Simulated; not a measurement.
# AlN (P6_3mc): convergence with scf convergence dr2 threshold

Aim: find how far scf convergence dr2 threshold must go before the results for AlN settle, at LDA. This setting moves, with any that are tied to it; all else stays.

Everything below comes from runs of the program. Logs are shortened: lines on timing, memory, paths and dates and some standing lists are left out, and cuts for length are marked.

## Step 1: The structure

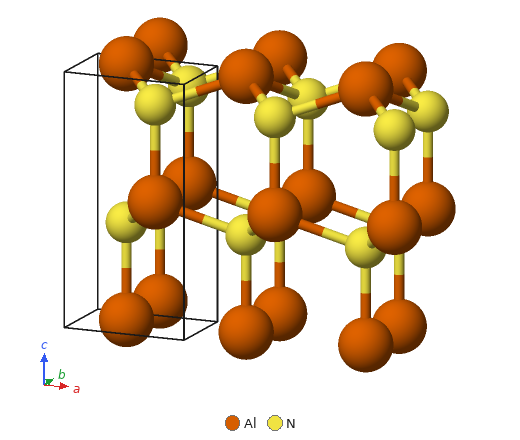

The structure, seen slightly off an axis (aluminium orange, nitrogen yellow).

## Step 2: With scf convergence dr2 threshold 0.01

The input, input.yaml:

```yaml
crystal:
  lattice:
    - [3.113, 0.0, 0.0]
    - [-1.5565, 2.695937082, 0.0]
    - [0.0, 0.0, 4.981]
  atoms:
    - { symbol: Al, position: [0.6666666667, 0.3333333333, 0.5] }
    - { symbol: Al, position: [0.3333333333, 0.6666666667, 0.0] }
    - { symbol: "N", position: [0.6666666667, 0.3333333333, 0.88] }
    - { symbol: "N", position: [0.3333333333, 0.6666666667, 0.38] }
hamiltonian:
  xc: lda
  pseudopotentials: { kind: paw }
kpoints:
  mp_grid: { grid: [8, 8, 5] }
scf:
  occupations: { method: methfessel_paxton, width: 0.05 }
  convergence: { dr2_threshold: 0.01 }
output:
  forces: true
  stress: true
  eigenvalues: true
```

Potentials or basis: built-in PAW.

Started as:

```sh
dft run input.yaml --threads 2 --pin off --max-ram 5632MiB --backend cpu --events-out ev --progress --plain --runs-dir out
```

Run time: 1.9 s. Hardware: 2 threads of Intel Xeon at 2.50GHz (Skylake/Cascade Lake), shared host; peak memory 0.3 GiB.

Results:

```yaml
Free_energy: -1779.6984 eV
Pressure: -4.6 GPa
Largest_force: 0.117 eV/Å
Band_gap_on_the_k_mesh: 4.24 eV, direct
```

## Step 3: With scf convergence dr2 threshold 0.001

input.yaml, as its differences from that of step 2:

```diff
@@ -17,3 +17,3 @@
   occupations: { method: methfessel_paxton, width: 0.05 }
-  convergence: { dr2_threshold: 0.01 }
+  convergence: { dr2_threshold: 0.001 }
 output:
```

Potentials or basis: built-in PAW.

Started as:

```sh
dft run input.yaml --threads 2 --pin off --max-ram 5632MiB --backend cpu --events-out ev --progress --plain --runs-dir out
```

It took 1.8 s on 2 threads of Intel Xeon at 2.50GHz (Skylake/Cascade Lake), shared host; peak memory 0.3 GiB.

What came out:

```yaml
Free_energy: -1779.6984 eV
Pressure: -4.6 GPa
Largest_force: 0.117 eV/Å
Band_gap_on_the_k_mesh: 4.24 eV, direct
```

## Step 4: With scf convergence dr2 threshold 0.0001

input.yaml, as its differences from that of step 3:

```diff
@@ -17,3 +17,3 @@
   occupations: { method: methfessel_paxton, width: 0.05 }
-  convergence: { dr2_threshold: 0.001 }
+  convergence: { dr2_threshold: 0.0001 }
 output:
```

Started as:

```sh
dft run input.yaml --threads 2 --pin off --max-ram 5632MiB --backend cpu --events-out ev --progress --plain --runs-dir out
```

Wall time 2 s (2 threads of Intel Xeon at 2.50GHz (Skylake/Cascade Lake), shared host); peak memory 0.3 GiB.

Results:

* Free energy: -1779.6984 eV
* Pressure: -4.6 GPa
* Largest force: 0.117 eV/Å
* Band gap on the k mesh: 4.24 eV, direct

## Step 5: With scf convergence dr2 threshold 1e-05

input.yaml, as its differences from that of step 4:

```diff
@@ -17,3 +17,3 @@
   occupations: { method: methfessel_paxton, width: 0.05 }
-  convergence: { dr2_threshold: 0.0001 }
+  convergence: { dr2_threshold: 1.0e-05 }
 output:
```

Started as:

```sh
dft run input.yaml --threads 2 --pin off --max-ram 5632MiB --backend cpu --events-out ev --progress --plain --runs-dir out
```

It took 1.9 s on 2 threads of Intel Xeon at 2.50GHz (Skylake/Cascade Lake), shared host; peak memory 0.31 GiB.

Results:

| Quantity | Value |
| --- | --- |
| Free energy | -1779.6984 eV |
| Pressure | -4.6 GPa |
| Largest force | 0.117 eV/Å |
| Band gap on the k mesh | 4.24 eV, direct |

## Step 6: With scf convergence dr2 threshold 1e-06

input.yaml, as its differences from that of step 5:

```diff
@@ -17,3 +17,3 @@
   occupations: { method: methfessel_paxton, width: 0.05 }
-  convergence: { dr2_threshold: 1.0e-05 }
+  convergence: { dr2_threshold: 1.0e-06 }
 output:
```

Potentials or basis: built-in PAW.

Started as:

```sh
dft run input.yaml --threads 2 --pin off --max-ram 5632MiB --backend cpu --events-out ev --progress --plain --runs-dir out
```

Run time: 2 s. Hardware: 2 threads of Intel Xeon at 2.50GHz (Skylake/Cascade Lake), shared host; peak memory 0.31 GiB.

The run converged. Its results:

- Free energy: -1779.6984 eV
- Pressure: -4.6 GPa
- Largest force: 0.117 eV/Å
- Band gap on the k mesh: 4.24 eV, direct

## Step 7: With scf convergence dr2 threshold 1e-07

input.yaml, as its differences from that of step 6:

```diff
@@ -17,3 +17,3 @@
   occupations: { method: methfessel_paxton, width: 0.05 }
-  convergence: { dr2_threshold: 1.0e-06 }
+  convergence: { dr2_threshold: 1.0e-07 }
 output:
```

Started as:

```sh
dft run input.yaml --threads 2 --pin off --max-ram 5632MiB --backend cpu --events-out ev --progress --plain --runs-dir out
```

Run time: 1.9 s. Hardware: 2 threads of Intel Xeon at 2.50GHz (Skylake/Cascade Lake), shared host; peak memory 0.3 GiB.

It converged, with:

* Free energy: -1779.6984 eV
* Pressure: -4.6 GPa
* Largest force: 0.117 eV/Å
* Band gap on the k mesh: 4.24 eV, direct

## Step 8: With scf convergence dr2 threshold 1e-09

input.yaml, as its differences from that of step 7:

```diff
@@ -17,3 +17,3 @@
   occupations: { method: methfessel_paxton, width: 0.05 }
-  convergence: { dr2_threshold: 1.0e-07 }
+  convergence: { dr2_threshold: 1.0e-09 }
 output:
```

Started as:

```sh
dft run input.yaml --threads 2 --pin off --max-ram 5632MiB --backend cpu --events-out ev --progress --plain --runs-dir out
```

It took 1.9 s on 2 threads of Intel Xeon at 2.50GHz (Skylake/Cascade Lake), shared host; peak memory 0.3 GiB.

The run converged. Its results:

* Free energy: -1779.6984 eV
* Pressure: -4.6 GPa
* Largest force: 0.117 eV/Å
* Band gap on the k mesh: 4.24 eV, direct

## Step 9: With scf convergence dr2 threshold 1e-11

input.yaml, as its differences from that of step 8:

```diff
@@ -17,3 +17,3 @@
   occupations: { method: methfessel_paxton, width: 0.05 }
-  convergence: { dr2_threshold: 1.0e-09 }
+  convergence: { dr2_threshold: 1.0e-11 }
 output:
```

Potentials or basis: built-in PAW.

Started as:

```sh
dft run input.yaml --threads 2 --pin off --max-ram 5632MiB --backend cpu --events-out ev --progress --plain --runs-dir out
```

Log:

```text
Warning: RAYON_NUM_THREADS=2 ignored (pool sized by the plan → 2); use --threads N
Engine: dft, x86_64-unknown-linux-gnu
Pseudopotentials: kind: paw
Pseudopotential: Al, paw, valence charge 3, recommended cutoff 420 eV (normal), Al.paw
Pseudopotential: N, paw, valence charge 5, recommended cutoff 420 eV (normal), N.paw
Functional definition: SPW92
  exchange = slater_x
  correlation = pw_c
Crystal: 4 atoms, lattice volume = 41.803 Å³
Basis set: ecut = 420 eV, 809 PW (Γ)
Bands: 12, of which v1, the nominal top of the filled ones, is band 8 counted from 1 (7 counted from 0)
Symmetry: 12 space group operations
Space group: P63mc (ITA 186), of the structure as read, at distance tolerance 3.5e-5 Å
k-points: 30 of 320 (time reversal used)
Non-local potential: Al, projectors of the file, l = 0: 2, l = 1: 2, l = 2: 1
Non-local potential: N, projectors of the file, l = 0: 2, l = 1: 2, l = 2: 1
PAW form: soft (Blöchl's): semilocal exchange-correlation on the pseudo side does not see the compensation charge
PAW frozen core: Al, regenerated for the run's functional, and the local potential with it (the file was generated under x = pbe(κ = 0.804, μ = 0.2195149727645171), c = pbe(β = 0.06672455060314922))
PAW frozen core: N, regenerated for the run's functional, and the local potential with it (the file was generated under x = pbe(κ = 0.804, μ = 0.2195149727645171), c = pbe(β = 0.06672455060314922))
PAW one-centre angular grid: Al, 110 points (default); XC on 64 Gauss nodes
PAW one-centre angular grid: N, 110 points (default); XC on 64 Gauss nodes
Initial density: superposition of atomic densities (neutral atoms: chi_scale 0, normalization atom), corrected by the library's trained network
Initial wavefunctions: pseudopotential atomic-orbital guess
Functional: x = slater, c = lda
SCF iter   1: F=—  HF=-1779.711318 eV  |F-HF|=—  |Δ(HF+E_count)|=         —  Δρ=9.31e-3  dr2=4.18e-2  ethr=1.77e-3  ⟨swp⟩=5.6  Hψ=2361  notcnv=0
preconditioner: auto → none  [insulator: Δε(μ)=4.162 eV  Ē_g=12.894 eV  σ=0.050 eV  W_gap=1.00  n_scr=2 (ndim 8)  ℏωp=23.0 eV  f_vac=0.000  D(μ)=0.00/eV (n_scr^D=0)  ε∞_Penn≈4.2]
SCF iter   2: F=—  HF=-1779.699020 eV  |F-HF|=—  |Δ(HF+E_count)|=   1.23e-2  S|Δr|=    0.00e0  Δρ=2.48e-3  dr2=1.40e-3  ethr=2.61e-4  ⟨swp⟩=2.9  Hψ=856  notcnv=0
SCF iter   3: F=—  HF=-1779.698490 eV  |F-HF|=—  |Δ(HF+E_count)|=   5.30e-4  S|Δr|=    0.00e0  Δρ=8.46e-4  dr2=1.31e-4  ethr=8.72e-6  ⟨swp⟩=1.5  Hψ=422  notcnv=0
SCF iter   4: F=—  HF=-1779.698432 eV  |F-HF|=—  |Δ(HF+E_count)|=   5.71e-5  S|Δr|=    0.00e0  Δρ=2.43e-5  dr2=1.13e-7  ethr=8.20e-7  ⟨swp⟩=2.0  Hψ=567  notcnv=0
SCF iter   5: F=—  HF=-1779.698433 eV  |F-HF|=—  |Δ(HF+E_count)|=   6.70e-7  S|Δr|=    0.00e0  Δρ=5.05e-6  dr2=6.60e-9  ethr=7.04e-10  ⟨swp⟩=2.0  Hψ=599  notcnv=0
SCF iter   6: F=—  HF=-1779.698433 eV  |F-HF|=—  |Δ(HF+E_count)|=   1.88e-9  S|Δr|=    0.00e0  Δρ=4.95e-7  dr2=5.22e-11  ethr=4.12e-11  ⟨swp⟩=2.1  Hψ=538  notcnv=0
SCF iter   7: F=-1779.698433 eV  HF=-1779.698433 eV  |F-HF|=9.09e-13  |Δ(HF+E_count)|=  8.87e-12  S|Δr|=    0.00e0  Δρ=5.06e-8  dr2=6.51e-13  ethr=1.00e-12  ⟨swp⟩=5.0  Hψ=1413  notcnv=0
SCF 1 converged in 7 iterations: F = -1779.698433 eV  dr2 = 6.51e-13
SCF converged after 7 iterations
Stability not checked: this state was not tested for a lower state beside it, because cold or Methfessel-Paxton smearing, or corrected tetrahedra, fill the levels in a way that the test cannot read (fill_not_monotonic; see scf.lower_state_search)
Free energy (F): -1779.698433 eV
Harris-Foulkes:  -1779.698433 eV  (|F-HF|=9.09e-13)
Internal energy: -1779.698433 eV  (E = F + TS)
E sigma→0 (E₀):  -1779.698433 eV
Fermi energy:    8.941596 eV
Step filling:    the computed levels leave a gap of 4.2389 eV = 84.8 smearing widths at the electron count; against every level under it full and every level over it empty, smearing changes F+E_penalty+E_count by +0.00e0 meV and its σ→0 estimate by +0.00e0 meV
--- Per-component energies (eV) ---
  E_band       = 26.248914
  E_kinetic    = 317.471293
  E_local      = -449.500063  (includes V_loc(G=0)·N_el)
  E_nonlocal   = 114.802818
  E_hartree    = 153.838602
  E_xc         = -201.053048
  E_vxc        = -215.006235  (∫ρ·V_xc dr)
  E_paw        = -1123.866468  (= ΣΔE_a)
  E_vpaw       = -49.196287  (= ΣTr[D̂ρ^β])
  E_aug_tail   = 0.000181  (compensation charges beyond the density's cutoff)
  E_ewald      = -591.663270
  E_core_change = 0.271521  (= ΣΔE_core)
  E_smearing   = -0.000000  (= −TS)
  E_closure    = -0.000000  (closes the sum)
  Σ components = -1779.698433   (vs F -1779.698433, Δ=0.00e0)
--- Forces (eV/Å), atoms counted from 1 ---
  atom   1  Al     0.00000000     0.00000000    -0.11656523
  atom   2  Al     0.00000000    -0.00000000    -0.11656523
  atom   3  N     -0.00000000    -0.00000000     0.11656624
  atom   4  N     -0.00000000     0.00000000     0.11656624
  max |Σ_I F_I| component: 2.02e-6 eV/Å
--- Stress (GPa, compression-positive) ---
       -5.204554       0.000000      -0.000000
        0.000000      -5.204554       0.000000
       -0.000000       0.000000      -3.536533
  P = ⅓ Tr σ = -4.6485 GPa (-46.485 kbar)
--- Band table (eV; the first three rows and the last of 30) ---
  k-point 0: bands = ["-8.1704", "-5.9549", "0.8094", "5.9893", "5.9893", "6.6438", "6.6438", "6.8221", "11.0611", "13.3785", "17.2992", "17.7988"]
  k-point 1: bands = ["-8.0148", "-6.2599", "1.3479", "6.0048", "6.0485", "6.0485", "6.5776", "6.5776", "11.7128", "13.4760", "17.0608", "17.7648"]
  k-point 2: bands = ["-7.5706", "-6.9202", "2.6850", "4.3740", "6.2066", "6.2066", "6.4086", "6.4086", "12.8184", "13.4819", "16.8215", "17.4213"]
  k-point 29: bands = ["-5.6436", "-5.5372", "1.7373", "1.9415", "3.0581", "3.6598", "5.7510", "6.0036", "13.1971", "14.0175", "15.0807", "15.3566"]
```

Run time: 2 s. Hardware: 2 threads of Intel Xeon at 2.50GHz (Skylake/Cascade Lake), shared host; peak memory 0.3 GiB.

Results:

```yaml
Free_energy: -1779.6984 eV
Pressure: -4.6 GPa
Largest_force: 0.117 eV/Å
Band_gap_on_the_k_mesh: 4.24 eV, direct
```

## Step 10: The series at a glance

```
scf convergence dr2 threshold  energy less the tightest run, at zero smearing (meV/atom)  SCF cycles  CPU time (s)  peak memory (GiB)
                         0.01                                                       0.00           3           2.7                0.3
                        0.001                                                       0.00           3           2.9                0.3
                       0.0001                                                       0.00           4           2.8                0.3
                        1e-05                                                       0.00           4           2.9               0.31
                        1e-06                                                       0.00           5           3.1               0.31
                        1e-07                                                       0.00           6           3.1                0.3
                        1e-09                                                       0.00           6           2.7                0.3
                        1e-11                                                       0.00           7             3                0.3
```

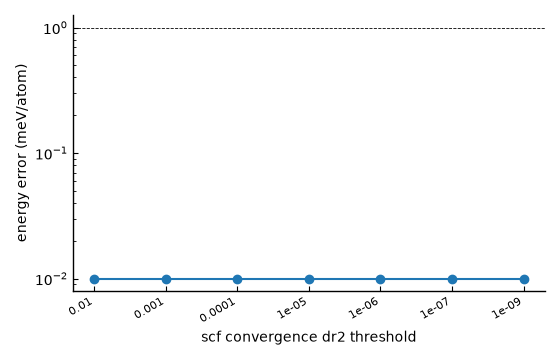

Size of the energy error against the tightest run, which is left out; errors under 0.01 meV/atom are drawn at 0.01, and the dashed line marks 1 meV/atom.

Against the tightest run, the energy stays within 1 meV/atom from 0.01 on. The tightest run that finished is the yardstick and may itself not be fully converged.

Caveats: odd divisions of the mesh miss points on the zone boundary, where band edges often lie, so the gap on the mesh can be too wide.
